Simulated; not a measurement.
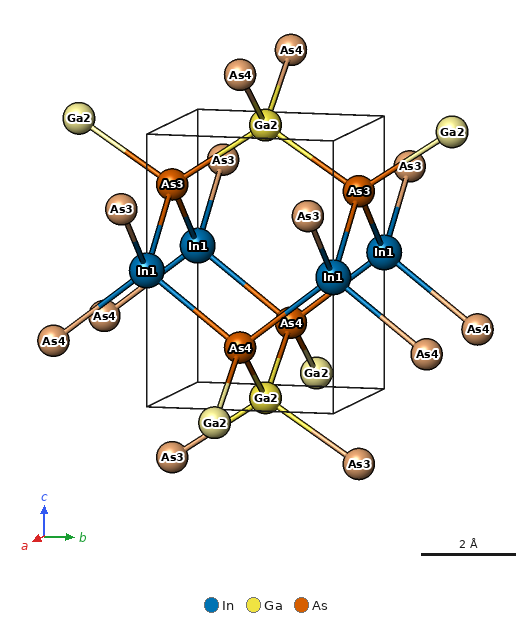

Fig. 1: The structure as given in the input (ball-and-stick view of the cell of the calculation, seen slightly off an axis; neighbours outside the cell are drawn fainter; atoms are numbered from 1 in the order of the input). Near neighbours in the crystal (not all of them lie inside the picture): In has 4 As at 2.62 Å; Ga has 4 As at 2.48 Å; As has 2 Ga at 2.48 Å and 2 In at 2.62 Å.

**Band-structure calculation of InGaAs$_{2}$ (part 1 of 2)**

InGaAs$_{2}$ (P-4m2, 4 atoms in the cell), computed with DFT, PBE0, plane waves, PAW, no spin polarisation.

The structure derives from a Materials Project entry. The geometry comes from this level: r2SCAN. Figures and captions count atoms from 1; the log counts them from 0 in places.

Input
```yaml
crystal:
  lattice:
    - [4.1559955171, 0.0, 0.0]
    - [0.0, 4.1559955171, 0.0]
    - [0.0, 0.0, 5.9135293803]
  atoms:
    - { symbol: In, position: [0.0, 0.0, 0.5] }
    - { symbol: Ga, position: [0.5, 0.5, 0.0] }
    - { symbol: As, position: [0.5, 0.0, 0.7699279333] }
    - { symbol: As, position: [0.0, 0.5, 0.2300720667] }
kpoints:
  mp_grid: { grid: [4, 4, 4] }
  band_path:
    path:
      - [0.0, 0.0, 0.0]
      - [0.0, 0.5, 0.0]
      - [0.5, 0.5, 0.0]
      - [0.0, 0.0, 0.5]
      - [0.0, 0.5, 0.5]
      - [0.5, 0.5, 0.5]
    npoints: 1
hamiltonian:
  xc: pbe0
scf:
  occupations: { method: fixed }
  n_extra_bands: 5
output:
  forces: true
  stress: true
  eigenvalues: true
  write_density: true
  write_potential: true
  elf: true
  volumetric_format: npy
```

Run on 2 threads of Arm Neoverse N1, 16 GiB of memory available, shared host.

Launched with:
```bash
dft run input.yaml --threads 2 --pin off --max-ram 2211MiB --backend cpu --events-out ev --progress --plain --runs-dir out
```

What the program printed
```
Warning: output.stress: scf.convergence.dr2_threshold = 1e-7 eV (the SCF's general default) is looser than the 4e-10 eV advised for a printed stress (1e-10 eV for each atom of the cell: 4). What an SCF threshold leaves in a stress goes as its square root, and in the free energy as the threshold itself, and one threshold admits the most on a small cell: of the crystals measured, under no hybrid functional and no lock of the moments, on runs that ended without the residual-converged pass, on stresses that held no estimate of that error, the worst erred by over 100 MPa in a component at 1e-7 eV an atom and by under 5 at 1e-10. Set scf.convergence.dr2_threshold to 4e-10 eV or tighter. The threshold is an SCF's pass mark: one that does not reach it within its budget of iterations ends unconverged, or closes short of it on a stop that the run arms, and scf.convergence.dr2_threshold's page says what that costs each kind of run
Warning: output.stress: scf.exx.energy_threshold = 1e-6 eV is looser than the 4e-8 eV advised for a stress under a hybrid functional (1e-8 eV for each atom of the cell: 4). Every SCF of the exchange loop can meet its threshold on dr2 while the loop round them stops early: no threshold on dr2 bounds what that leaves in the stress. Set scf.exx.energy_threshold to 4e-8 eV or tighter. The threshold is the loop's pass mark: a loop that does not reach it within its budget of cycles ends unconverged, and scf.exx.energy_threshold's page has the law
scf.n_extra_bands = 5 over 28 filled bands (N_el = 56.0): the run solves 33 bands
Engine: dft, aarch64-unknown-linux-gnu
Pseudopotentials: kind: paw
Pseudopotential: In, paw, valence charge 13, recommended cutoff 420 eV (normal), In.paw
Pseudopotential: Ga, paw, valence charge 13, recommended cutoff 420 eV (normal), Ga.paw
Pseudopotential: As, paw, valence charge 15, recommended cutoff 420 eV (normal), As.paw
Functional definition: PBE0
  parameter a = 0.25
  parameter kappa = 0.804
  parameter beta = 0.06672455060314922
  exchange = (1 - a)*pbe_x(kappa = kappa, mu = beta*pi^2/3) + a*exact_x
  correlation = pbe_c(beta = beta)
davidson cushion auto → on  (no smearing: the cushion is to keep the highest requested band from converging to the state above it; pin scf.eigensolver.cushion to override)
Crystal: 4 atoms, lattice volume = 102.140 Å³
Basis set: ecut = 420 eV, 1955 PW (Γ), exchange–correlation on 60×60×80 points (8 copies of the dense FFT grid, shifted against one another)
Bands: 33, of which v1, the nominal top of the filled ones, is band 28 counted from 1 (27 counted from 0)
Symmetry: 8 space group operations
Space group: P-4m2 (ITA 115), of the structure as read, at distance tolerance 4.7e-5 Å
k-points: 18 of 64 (time reversal used)
Non-local potential: In, projectors of the file, l = 0: 2, l = 1: 2, l = 2: 2, l = 3: 2
Non-local potential: Ga, projectors of the file, l = 0: 2, l = 1: 2, l = 2: 3, l = 3: 1
Non-local potential: As, projectors of the file, l = 0: 2, l = 1: 2, l = 2: 3, l = 3: 1
PAW form: soft (Blöchl's): semilocal exchange-correlation on the pseudo side does not see the compensation charge
PAW frozen core: In, regenerated for the run's functional, and the local potential with it (the file was generated under x = pbe(κ = 0.804, μ = 0.2195149727645171), c = pbe(β = 0.06672455060314922))
PAW frozen core: Ga, regenerated for the run's functional, and the local potential with it (the file was generated under x = pbe(κ = 0.804, μ = 0.2195149727645171), c = pbe(β = 0.06672455060314922))
PAW frozen core: As, regenerated for the run's functional, and the local potential with it (the file was generated under x = pbe(κ = 0.804, μ = 0.2195149727645171), c = pbe(β = 0.06672455060314922))
PAW one-centre angular grid: In, 590 points (default); XC on 64 Gauss nodes
PAW one-centre angular grid: Ga, 590 points (default); XC on 64 Gauss nodes
PAW one-centre angular grid: As, 590 points (default); XC on 64 Gauss nodes
Initial density: superposition of atomic densities (neutral atoms: chi_scale 0, normalization atom), corrected by the library's trained network
Initial wavefunctions: pseudopotential atomic-orbital guess
Functional: x = pbe(κ = 0.804, μ = 0.2195149727645171), c = pbe(β = 0.06672455060314922), warm-up for x = 0.75 pbe(κ = 0.804, μ = 0.2195149727645171) + 0.25 exact, c = pbe(β = 0.06672455060314922)
SCF iter   1: F=—  HF=-19094.113172 eV  |F-HF|=—  |Δ(HF+E_count)|=         —  Δρ=1.76e-3  dr2=6.23e-3  ethr=1.77e-3  ⟨swp⟩=6.9  Hψ=2459  notcnv=0
preconditioner: auto → none  [insulator: Δε(μ)=0.000 eV  Ē_g=13.920 eV  n_scr=28 (ndim 8)  ℏωp=22.0 eV  f_vac=0.097]
SCF iter   2: F=—  HF=-19094.112209 eV  |F-HF|=—  |Δ(HF+E_count)|=   9.63e-4  Δρ=6.38e-4  dr2=7.66e-4  ethr=1.11e-5  ⟨swp⟩=4.7  Hψ=1990  notcnv=0  defer=2
SCF iter   3: F=—  HF=-19094.112061 eV  |F-HF|=—  |Δ(HF+E_count)|=   1.48e-4  Δρ=2.87e-4  dr2=1.07e-4  ethr=1.37e-6  ⟨swp⟩=4.0  Hψ=1572  notcnv=0
SCF iter   4: F=—  HF=-19094.112118 eV  |F-HF|=—  |Δ(HF+E_count)|=   5.74e-5  Δρ=1.27e-4  dr2=3.24e-5  ethr=1.91e-7  ⟨swp⟩=3.9  Hψ=1792  notcnv=0
iter 5 solved again at ethr=1.79e-9 eV; its pass at ethr=5.79e-8 eV (dr2=1.00e-6 eV) is discarded
SCF iter   5: F=—  HF=-19094.112121 eV  |F-HF|=—  |Δ(HF+E_count)|=   2.60e-6  Δρ=4.26e-5  dr2=1.08e-6  ethr=1.79e-9  ⟨swp⟩=4.0  Hψ=3497  notcnv=0
SCF iter   6: F=—  HF=-19094.112122 eV  |F-HF|=—  |Δ(HF+E_count)|=   1.46e-6  Δρ=1.57e-5  dr2=1.49e-7  ethr=1.79e-9  ⟨swp⟩=3.8  Hψ=1662  notcnv=0
SCF iter   7: F=-19094.112123 eV  HF=-19094.112123 eV  |F-HF|=6.17e-9  |Δ(HF+E_count)|=   2.46e-7  Δρ=2.89e-6  dr2=7.27e-9  ethr=2.67e-10  ⟨swp⟩=4.1  Hψ=1682  notcnv=0
SCF 1 converged in 7 iterations: F = -19094.112123 eV  dr2 = 7.27e-9
  greatest PAW one-centre occupation: 0.999 electrons in one spin orbital (limit 2), on the As atom at site 3 (counted from 0), in its partial waves of l = 2
Initial density: handed on by an earlier stage of this run
Initial wavefunctions: those handed on with the density
Functional: x = 0.75 pbe(κ = 0.804, μ = 0.2195149727645171) + 0.25 exact, c = pbe(β = 0.06672455060314922)
Frozen-core exchange: fock
iter 1 solved again at ethr=4.10e-5 eV; its pass at ethr=1.00e-1 eV (dr2=2.29e-2 eV) is discarded
SCF iter   1: F=—  HF=-19100.329611 eV  |F-HF|=—  |Δ(HF+E_count)|=         —  Δρ=9.50e-3  dr2=3.90e-2  ethr=4.10e-5  ⟨swp⟩=4.9  Hψ=3706  notcnv=0
preconditioner: auto → none  [insulator: Δε(μ)=0.446 eV  Ē_g=16.923 eV  n_scr=28 (ndim 8)  ℏωp=22.0 eV  f_vac=0.093]
SCF iter   2: F=—  HF=-19100.343400 eV  |F-HF|=—  |Δ(HF+E_count)|=   1.38e-2  Δρ=4.20e-3  dr2=7.11e-3  ethr=4.10e-5  ⟨swp⟩=3.6  Hψ=1830  notcnv=0
SCF iter   3: F=—  HF=-19100.344616 eV  |F-HF|=—  |Δ(HF+E_count)|=   1.22e-3  Δρ=1.31e-3  dr2=7.67e-4  ethr=1.23e-5  ⟨swp⟩=3.0  Hψ=1466  notcnv=0
SCF iter   4: F=—  HF=-19100.344621 eV  |F-HF|=—  |Δ(HF+E_count)|=   4.55e-6  Δρ=3.21e-4  dr2=2.08e-4  ethr=1.32e-6  ⟨swp⟩=3.9  Hψ=1757  notcnv=0
SCF iter   5: F=-19100.344518 eV  HF=-19100.344528 eV  |F-HF|=9.69e-6  |Δ(HF+E_count)|=   9.31e-5  Δρ=6.83e-5  dr2=5.37e-6  ethr=3.46e-7  ⟨swp⟩=3.8  Hψ=1527  notcnv=0
SCF 2 stopped early in 5 iterations: F = -19100.344518 eV  dr2 = 5.37e-6
  Residual-converged pass: ⟨swp⟩=4.3  Hψ=2229  notcnv=0  max |occ|·‖R‖ = 6.5e-6 eV (tolerance 6.7e-6 eV)  dr2=5.53e-6  dr2_onsite=6.61e-6  max |Δocc| = 0.0e0
  greatest PAW one-centre occupation: 0.999 electrons in one spin orbital (limit 2), on the As atom at site 2 (counted from 0), in its partial waves of l = 2
hybrid outer 1: dexx = +4.415e-2 eV, tail = 1.89e-4 eV
Frozen-core exchange: fock
SCF iter   1: F=—  HF=-19100.345030 eV  |F-HF|=—  |Δ(HF+E_count)|=         —  Δρ=6.71e-5  dr2=4.45e-6  ethr=1.69e-6  ⟨swp⟩=2.9  Hψ=1345  notcnv=0
preconditioner: auto → none  [insulator: Δε(μ)=1.245 eV  Ē_g=16.859 eV  n_scr=28 (ndim 8)  ℏωp=22.0 eV  f_vac=0.094]
SCF iter   2: F=—  HF=-19100.345035 eV  |F-HF|=—  |Δ(HF+E_count)|=   4.78e-6  Δρ=4.10e-5  dr2=1.44e-6  ethr=7.18e-9  ⟨swp⟩=4.3  Hψ=2303  notcnv=0
SCF iter   3: F=—  HF=-19100.345035 eV  |F-HF|=—  |Δ(HF+E_count)|=   2.01e-7  Δρ=1.36e-5  dr2=1.21e-7  ethr=2.51e-9  ⟨swp⟩=3.6  Hψ=1460  notcnv=0  defer=3
SCF iter   4: F=—  HF=-19100.345035 eV  |F-HF|=—  |Δ(HF+E_count)|=   5.41e-9  Δρ=2.62e-6  dr2=7.25e-9  ethr=1.99e-10  ⟨swp⟩=3.7  Hψ=1615  notcnv=0  defer=6
SCF iter   5: F=—  HF=-19100.345035 eV  |F-HF|=—  |Δ(HF+E_count)|=  4.00e-10  Δρ=1.45e-6  dr2=3.28e-9  ethr=1.22e-11  ⟨swp⟩=4.6  Hψ=2040  notcnv=0  defer=1
SCF iter   6: F=-19100.345035 eV  HF=-19100.345035 eV  |F-HF|=2.62e-10  |Δ(HF+E_count)|=   1.03e-9  Δρ=5.62e-7  dr2=3.24e-10  ethr=5.61e-12  ⟨swp⟩=4.1  Hψ=1570  notcnv=0  defer=3
SCF 3 converged in 6 iterations: F = -19100.345035 eV  dr2 = 3.24e-10
  Residual-converged pass: ⟨swp⟩=3.2  Hψ=1703  notcnv=0  max |occ|·‖R‖ = 2.6e-7 eV (tolerance 2.7e-7 eV)  dr2=3.27e-10  dr2_onsite=1.86e-10  max |Δocc| = 0.0e0
hybrid outer 2: dexx = +2.856e-6 eV, tail = 7.03e-8 eV, Δε = 8.09e-3 eV (about 2.70e-4 eV left of the loop's levels), ΔF = 6.12e-3 eV/Å (tail 1.08e-3)
Frozen-core exchange: fock
SCF iter   1: F=—  HF=-19100.345035 eV  |F-HF|=—  |Δ(HF+E_count)|=         —  Δρ=2.01e-6  dr2=2.28e-9  ethr=6.28e-10  ⟨swp⟩=3.6  Hψ=1395  notcnv=0
preconditioner: auto → none  [insulator: Δε(μ)=1.246 eV  Ē_g=16.859 eV  n_scr=28 (ndim 8)  ℏωp=22.0 eV  f_vac=0.094]
SCF iter   2: F=-19100.345035 eV  HF=-19100.345035 eV  |F-HF|=1.56e-10  |Δ(HF+E_count)|=   1.56e-9  Δρ=1.04e-6  dr2=5.74e-10  ethr=3.57e-12  ⟨swp⟩=4.6  Hψ=2362  notcnv=0  defer=1
SCF 4 converged in 2 iterations: F = -19100.345035 eV  dr2 = 5.74e-10
  Residual-converged pass: ⟨swp⟩=3.0  Hψ=1294  notcnv=0  max |occ|·‖R‖ = 2.7e-7 eV (tolerance 2.7e-7 eV)  dr2=5.75e-10  dr2_onsite=2.49e-10  max |Δocc| = 0.0e0
```

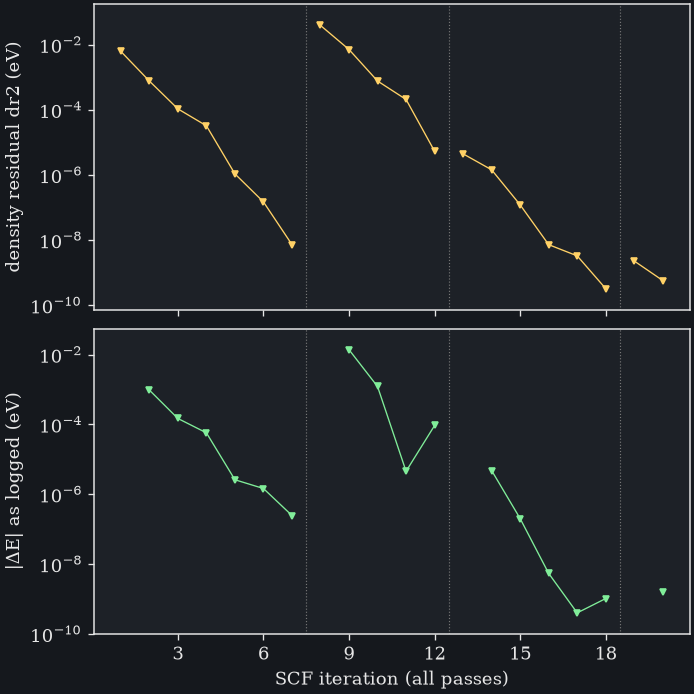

Fig. 2: Convergence of the self-consistent field: density residual dr2 and size of the energy change against the SCF iteration. The run starts with a semilocal functional; after that each stretch between dotted lines is one SCF of the hybrid functional between two exact rebuilds of the exchange operator by the outer loop. Early passes are stopped at a loose threshold. The passes take 7, 5, 6 and 2 iterations.

```
hybrid outer 3: dexx = +2.028e-9 eV, tail = 1.67e-9 eV, Δε = 1.23e-4 eV (about 3.07e-5 eV left of the loop's levels), ΔF = 4.80e-6 eV/Å (tail 1.09e-4)
NSCF: frozen V_eff on 6 k-points
hybrid SCF converged: 3 outer / 13 inner (+7 warm-up), last move |dexx| = 2.03e-9 eV, tail = 1.67e-9 eV
Stability not checked: this state was not tested for a lower state beside it, because the functional holds exact exchange (a hybrid, or Hartree-Fock), whose exchange loop this test does not read (fock_operator; see scf.lower_state_search)
Free energy (F): -19100.345035 eV
Frozen-core exchange: fock
Harris-Foulkes:  -19100.345035 eV  (|F-HF|=1.56e-10)
Internal energy: -19100.345035 eV  (E = F + TS)
E sigma→0 (E₀):  -19100.345035 eV
Fermi energy:    7.105488 eV
--- Per-component energies (eV) ---
  E_band       = -799.284320
  E_kinetic    = 563.327024
  E_local      = -7287.766624  (includes V_loc(G=0)·N_el)
  E_nonlocal   = -547.162406
  E_hartree    = 3608.126048
  E_xc         = -339.454174
  E_vxc        = -242.482378  (∫ρ·V_xc dr)
  E_exx        = -226.033486  (= α·E_x^exact, valence–valence)
  E_paw        = -9699.754022  (= ΣΔE_a)
  E_vpaw       = -49.383617  (= ΣTr[D̂ρ^β])
  E_aug_tail   = -0.000076  (compensation charges beyond the density's cutoff)
  E_ewald      = -5170.635075
  E_core_change = -0.992245  (= ΣΔE_core)
  E_smearing   = -0.000000  (= −TS)
  E_closure    = 0.000000  (closes the sum)
  Σ components = -19100.345035   (vs F -19100.345035, Δ=-3.64e-12)
--- Forces (eV/Å), atoms counted from 1 ---
  atom   1  In     0.00000000     0.00000000     0.00000000
  atom   2  Ga     0.00000000     0.00000000     0.00000000
  atom   3  As    -0.00000000     0.00000000    -0.04162280
  atom   4  As    -0.00000000     0.00000000     0.04162280
  max |Σ_I F_I| component: 5.36e-17 eV/Å
--- Stress (GPa, compression-positive) ---
        0.257580       0.000000      -0.000000
        0.000000       0.257580       0.000000
       -0.000000       0.000000      -0.392077
  P = ⅓ Tr σ = 0.0410 GPa (0.410 kbar)
--- Band table (eV; the first three rows and the last of 18) ---
  k-point 0: bands = ["-31.4611", "-31.4611", "-31.4557", "-31.4557", "-31.4540", "-31.4540", "-31.4453", "-31.4449", "-31.4396", "-31.4389", "-10.5282", "-10.4883", "-10.4883", "-10.4523", "-10.4141", "-9.2471", "-9.1121", "-9.1121", "-9.0359", "-9.0183", "-6.3876", "-3.9720", "0.1963", "4.3074", "4.3074", "6.9983", "7.1055", "7.1055", "8.3515", "9.9081", "10.3014", "12.3427", "12.3427"]
```
